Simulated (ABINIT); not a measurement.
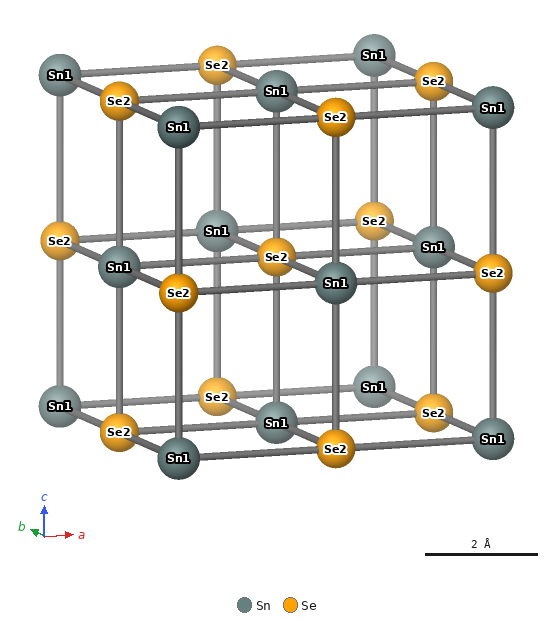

Figure 1. The structure (ball-and-stick view of the cell 4 times as large as that of the calculation, set on its symmetry axes, seen slightly off an axis; atoms are numbered from 1 in the order of the input). An atom can appear more than once, as a periodic image.

Effective mass calculation, with input and output: SnSe (part 1 of 2)

System: SnSe (Fm-3m, 2 atoms in the cell).
Method: Kohn-Sham DFT of a periodic cell, LDA, PseudoDojo NC SR LDA v0.4.1 standard, no spin polarisation (ABINIT 10.8.3).

The structure derives from an entry of the Crystallography Open Database.

The program's output
```
.Version 10.8.3 of ABINIT
 DATASET    1 : space group Fm -3 m (#225); Bravais cF (face-center cubic)
================================================================================
 Values of the parameters that define the memory need for DATASET  1.
     intxc =       0    ionmov =       0      iscf =       7    lmnmax =       6
     lnmax =       6     mgfft =      48  mpssoang =       3    mqgrid =    3001
     natom =       2  nloc_mem =       1    nspden =       1   nspinor =       1
    nsppol =       1      nsym =      48    n1xccc =    2501    ntypat =       2
    occopt =       1   xclevel =       1
       mpw =        4471          nfft =      110592          nkpt =          16
================================================================================
================================================================================

 DATASET    2 : space group Fm -3 m (#225); Bravais cF (face-center cubic)
================================================================================
 Values of the parameters that define the memory need for DATASET  2.
     intxc =       0    ionmov =       0      iscf =      -2    lmnmax =       6
     lnmax =       6     mgfft =      48  mpssoang =       3    mqgrid =    3001
     natom =       2  nloc_mem =       1    nspden =       1   nspinor =       1
    nsppol =       1      nsym =      48    n1xccc =    2501    ntypat =       2
    occopt =       1   xclevel =       1
       mpw =        4446          nfft =      110592          nkpt =           1
================================================================================
================================================================================

 DATASET    3 : space group Fm -3 m (#225); Bravais cF (face-center cubic)
================================================================================
 Values of the parameters that define the memory need for DATASET  3 (RF).
     intxc =       0      iscf =      -3    lmnmax =      18     lnmax =       6
     mgfft =      48  mpssoang =       3    mqgrid =    3001     natom =       2
  nloc_mem =       1    nspden =       1   nspinor =       1    nsppol =       1
      nsym =      48    n1xccc =    2501    ntypat =       2    occopt =       1
   xclevel =       1
      nfft =      110592          nkpt =           1
================================================================================
================================================================================

--------------------------------------------------------------------------------
------------- Echo of variables that govern the present computation ------------
--------------------------------------------------------------------------------
 -outvars: echo values of preprocessed input variables --------
            acell      1.0000000000E+00  1.0000000000E+00  1.0000000000E+00 Bohr
              amu      1.18710000E+02  7.89600000E+01
           diemac      6.00000000E+00
             ecut      4.00000000E+01 Hartree
           getden1          0
           getden2          1
           getden3          1
           getwfk1          0
           getwfk2          0
           getwfk3          2
             iscf1          7
             iscf2         -2
             iscf3         -3
              ixc           7
           jdtset        1    2    3
           kptopt1          1
           kptopt2          0
           kptopt3          0
         kptrlatt        6    0    0      0    6    0      0    0    6
          kptrlen1     4.82649222E+01
          kptrlen2     3.00000000E+01
          kptrlen3     3.00000000E+01
            natom           2
            nband1         15
            nband2         20
            nband3         20
           nbdbuf1          0
           nbdbuf2          2
           nbdbuf3          2
           ndtset           3
            ngfft          48      48      48
             nkpt1         16
             nkpt2          1
             nkpt3          1
             nqpt1          0
             nqpt2          0
             nqpt3          1
            nstep1         80
            nstep2        200
            nstep3        200
             nsym          48
           ntypat           2
        optdriver1          0
        optdriver2          0
        optdriver3          1
           prtden1          1
           prtden2          1
           prtden3          0
        prtebands           0
           prteig           0
            prtwf1          0
            prtwf2          1
            prtwf3          0
           rfelfd1          0
           rfelfd2          0
           rfelfd3          2
            rprim      0.0000000000E+00  5.6880756351E+00  5.6880756351E+00
                       5.6880756351E+00  0.0000000000E+00  5.6880756351E+00
                       5.6880756351E+00  5.6880756351E+00  0.0000000000E+00
           shiftk1     0.00000000E+00  0.00000000E+00  0.00000000E+00
           shiftk2     5.00000000E-01  5.00000000E-01  5.00000000E-01
           shiftk3     5.00000000E-01  5.00000000E-01  5.00000000E-01
          spgroup         225
           tolvrs1     1.00000000E-14
           tolvrs2     0.00000000E+00
           tolvrs3     0.00000000E+00
           tolwfr1     0.00000000E+00
           tolwfr2     1.00000000E-20
           tolwfr3     1.00000000E-20
            typat      1  2
           useylm1          0
           useylm2          0
           useylm3          1
           xangst      0.0000000000E+00  0.0000000000E+00  0.0000000000E+00
                       3.0099999979E+00  3.0099999979E+00  3.0099999979E+00
            xcart      0.0000000000E+00  0.0000000000E+00  0.0000000000E+00
                       5.6880756351E+00  5.6880756351E+00  5.6880756351E+00
             xred      0.0000000000E+00  0.0000000000E+00  0.0000000000E+00
                       5.0000000000E-01  5.0000000000E-01  5.0000000000E-01
            znucl       50.00000   34.00000

================================================================================

 chkinp: Checking input parameters for consistency, jdtset=   1.

 chkinp: Checking input parameters for consistency, jdtset=   2.

 chkinp: Checking input parameters for consistency, jdtset=   3.

================================================================================
== DATASET  1 ==================================================================

--- !DatasetInfo
iteration_state: {dtset: 1, }
dimensions: {natom: 2, nkpt: 16, mband: 15, nsppol: 1, nspinor: 1, nspden: 1, mpw: 4471, }
cutoff_energies: {ecut:  40.0, pawecutdg:  -1.0, }
electrons: {nelect:   3.00000000E+01, charge:   0.00000000E+00, occopt:   1.00000000E+00, tsmear:   1.00000000E-02, }
meta: {optdriver: 0, ionmov: 0, optcell: 0, iscf: 7, paral_kgb: 0, }
...

 Exchange-correlation functional for the present dataset will be:
  LDA: Perdew-Wang 92 LSD fit to Ceperley-Alder data - ixc=7
  J.P.Perdew and Y.Wang, PRB 45, 13244 (1992)

 Real(R)+Recip(G) space primitive vectors, cartesian coordinates (Bohr,Bohr^-1):
 R(1)=  0.0000000  5.6880756  5.6880756  G(1)= -0.0879032  0.0879032  0.0879032
 R(2)=  5.6880756  0.0000000  5.6880756  G(2)=  0.0879032 -0.0879032  0.0879032
 R(3)=  5.6880756  5.6880756  0.0000000  G(3)=  0.0879032  0.0879032 -0.0879032
 Unit cell volume ucvol=  3.6806632E+02 bohr^3
 Angles (23,13,12)=  6.00000000E+01  6.00000000E+01  6.00000000E+01 degrees

 getcut: wavevector=  0.0000  0.0000  0.0000  ngfft=  48  48  48
         ecut(hartree)=     40.000   => boxcut(ratio)=   2.09588

--- Pseudopotential description ------------------------------------------------
- pspini: atom type   1  psp file is ./Sn.upf
  50.00000  14.00000  180309                  znucl, zion, pspdat
12 -1012 2 -1 1608                            pspcod,pspxc,lmax,lloc,mmax
     nproj     2     2     2

- pspini: atom type   2  psp file is ./Se.upf
  34.00000  16.00000  180309                  znucl, zion, pspdat
12 -1012 2 -1 1198                            pspcod,pspxc,lmax,lloc,mmax
     nproj     2     2     2

   1.82573548E+03                                ecore*ucvol(ha*bohr**3)
--------------------------------------------------------------------------------

================================================================================

--- !BeginCycle
iteration_state: {dtset: 1, }
solver: {iscf: 7, nstep: 80, nline: 4, wfoptalg: 0, }
tolerances: {tolvrs: 1.00E-14, }
...

     iter   Etot(hartree)      deltaE(h)  residm     vres2
 ETOT  1  -195.91262028558    -1.959E+02 1.178E+00 1.495E+03
 ETOT  2  -199.53882948863    -3.626E+00 9.688E-02 2.000E+03
 ETOT  3  -199.74888589574    -2.101E-01 2.073E-02 2.768E+02
 ETOT  4  -199.76764391482    -1.876E-02 3.859E-03 2.215E+02
 ETOT  5  -199.78688294684    -1.924E-02 9.265E-04 5.282E+01
 ETOT  6  -199.78876480168    -1.882E-03 1.188E-04 2.685E+01
 ETOT  7  -199.79091808512    -2.153E-03 1.412E-04 6.669E+00
 ETOT  8  -199.79164461821    -7.265E-04 2.589E-05 6.190E-02
 ETOT  9  -199.79165400381    -9.386E-06 2.380E-05 5.691E-04
 ETOT 10  -199.79165443678    -4.330E-07 2.218E-06 1.952E-04
 ETOT 11  -199.79165457879    -1.420E-07 2.763E-06 2.092E-05
 ETOT 12  -199.79165462285    -4.406E-08 2.645E-07 1.128E-07
 ETOT 13  -199.79165463701    -1.416E-08 3.116E-07 2.078E-09
 ETOT 14  -199.79165464180    -4.790E-09 2.989E-08 1.720E-09
 ETOT 15  -199.79165464342    -1.617E-09 3.547E-08 3.532E-10
 ETOT 16  -199.79165464394    -5.225E-10 3.406E-09 7.490E-10
 ETOT 17  -199.79165464415    -2.071E-10 4.036E-09 1.613E-10
 ETOT 18  -199.79165464422    -6.733E-11 3.886E-10 2.213E-10
 ETOT 19  -199.79165464423    -1.214E-11 4.599E-10 5.697E-11
 ETOT 20  -199.79165464422     6.708E-12 4.440E-11 1.294E-11
 ETOT 21  -199.79165464423    -1.071E-11 5.247E-11 8.936E-12
 ETOT 22  -199.79165464423     4.292E-12 5.078E-12 1.309E-12
 ETOT 23  -199.79165464424    -8.754E-12 5.990E-12 2.340E-13
 ETOT 24  -199.79165464424    -5.684E-13 5.813E-13 4.381E-14
 ETOT 25  -199.79165464424     1.876E-12 6.843E-13 2.175E-16

 At SCF step   25       vres2   =  2.17E-16 < tolvrs=  1.00E-14 =>converged.

 Cartesian components of stress tensor (hartree/bohr^3)
  sigma(1 1)=  1.28870307E-04  sigma(3 2)=  0.00000000E+00
  sigma(2 2)=  1.28870307E-04  sigma(3 1)=  0.00000000E+00
  sigma(3 3)=  1.28870307E-04  sigma(2 1)=  0.00000000E+00

--- !ResultsGS
iteration_state: {dtset: 1, }
comment   : Summary of ground state results
lattice_vectors:
- [  0.0000000,   5.6880756,   5.6880756, ]
- [  5.6880756,   0.0000000,   5.6880756, ]
- [  5.6880756,   5.6880756,   0.0000000, ]
lattice_lengths: [   8.04415,    8.04415,    8.04415, ]
lattice_angles: [ 60.000,  60.000,  60.000, ] # degrees, (23, 13, 12)
lattice_volume:   3.6806632E+02
convergence: {deltae:  1.876E-12, res2:  2.175E-16, residm:  6.843E-13, diffor: null, }
etotal    :  -1.99791655E+02
entropy   :   0.00000000E+00
fermie    :   1.66706985E-01
cartesian_stress_tensor: # hartree/bohr^3
- [  1.28870307E-04,   0.00000000E+00,   0.00000000E+00, ]
- [  0.00000000E+00,   1.28870307E-04,   0.00000000E+00, ]
- [  0.00000000E+00,   0.00000000E+00,   1.28870307E-04, ]
pressure_GPa:  -3.7915E+00
xred      :
- [  0.0000E+00,   0.0000E+00,   0.0000E+00, Sn]
- [  5.0000E-01,   5.0000E-01,   5.0000E-01, Se]
cartesian_forces: # hartree/bohr
- [ -0.00000000E+00,  -0.00000000E+00,  -0.00000000E+00, ]
- [ -0.00000000E+00,  -0.00000000E+00,  -0.00000000E+00, ]
force_length_stats: {min:   0.00000000E+00, max:   0.00000000E+00, mean:   0.00000000E+00, }
...

 Integrated electronic density in atomic spheres:
 ------------------------------------------------
 Atom  Sphere_radius  Integrated_density
    1        2.00000         10.52064674
    2        2.00000         13.19200482
================================================================================

 ----iterations are completed or convergence reached----

 Mean square residual over all n,k,spin=   28.513E-16; max=  68.431E-14
 reduced coordinates (array xred) for    2 atoms
       0.000000000000      0.000000000000      0.000000000000
       0.500000000000      0.500000000000      0.500000000000
 rms dE/dt=  0.0000E+00; max dE/dt=  0.0000E+00; dE/dt below (all hartree)
    1       0.000000000000      0.000000000000      0.000000000000
    2       0.000000000000      0.000000000000      0.000000000000

 cartesian coordinates (angstrom) at end:
    1      0.00000000000000     0.00000000000000     0.00000000000000
    2      3.00999999794551     3.00999999794551     3.00999999794551

 cartesian forces (hartree/bohr) at end:
    1     -0.00000000000000    -0.00000000000000    -0.00000000000000
    2     -0.00000000000000    -0.00000000000000    -0.00000000000000
 frms,max,avg= 0.0000000E+00 0.0000000E+00   0.000E+00  0.000E+00  0.000E+00 h/b

 cartesian forces (eV/Angstrom) at end:
    1     -0.00000000000000    -0.00000000000000    -0.00000000000000
    2     -0.00000000000000    -0.00000000000000    -0.00000000000000
 frms,max,avg= 0.0000000E+00 0.0000000E+00   0.000E+00  0.000E+00  0.000E+00 e/A
 length scales=  1.000000000000  1.000000000000  1.000000000000 bohr
              =  0.529177210544  0.529177210544  0.529177210544 angstroms
 Fermi (or HOMO) energy (hartree) =   0.16671   Average Vxc (hartree)=  -0.38192
 Eigenvalues (hartree) for nkpt=  16  k points:
 kpt#   1, nband= 15, wtk=  0.00463, kpt=  0.0000  0.0000  0.0000 (reduced coord)
  -1.58819   -1.58819   -1.58814   -1.58814   -1.58814   -0.61868   -0.61868   -0.61863
  -0.61863   -0.61863   -0.34070   -0.02219    0.09084    0.09084    0.09084
 prteigrs : prtvol=0 or 1, do not print more k-points.

--- !EnergyTerms
iteration_state     : {dtset: 1, }
comment             : Components of total free energy in Hartree
kinetic             :  1.25091707770427E+02
hartree             :  5.37007927223228E+01
xc                  : -4.55285487779804E+01
Ewald energy        : -1.12540609257654E+02
psp_core            :  4.96034372158681E+00
local_psp           : -1.52301619897720E+02
non_local_psp       : -7.31737209252167E+01
total_energy        : -1.99791654644235E+02
total_energy_eV     : -5.43660788324793E+03
band_energy         : -2.24324445176145E+01
...

 Cartesian components of stress tensor (hartree/bohr^3)
  sigma(1 1)=  1.28870307E-04  sigma(3 2)=  0.00000000E+00
  sigma(2 2)=  1.28870307E-04  sigma(3 1)=  0.00000000E+00
  sigma(3 3)=  1.28870307E-04  sigma(2 1)=  0.00000000E+00

-Cartesian components of stress tensor (GPa)         [Pressure= -3.7915E+00 GPa]
- sigma(1 1)=  3.79149534E+00  sigma(3 2)=  0.00000000E+00
- sigma(2 2)=  3.79149534E+00  sigma(3 1)=  0.00000000E+00
- sigma(3 3)=  3.79149534E+00  sigma(2 1)=  0.00000000E+00

================================================================================
== DATASET  2 ==================================================================
```

Launch command: `abinit run.abi > log 2>&1`.
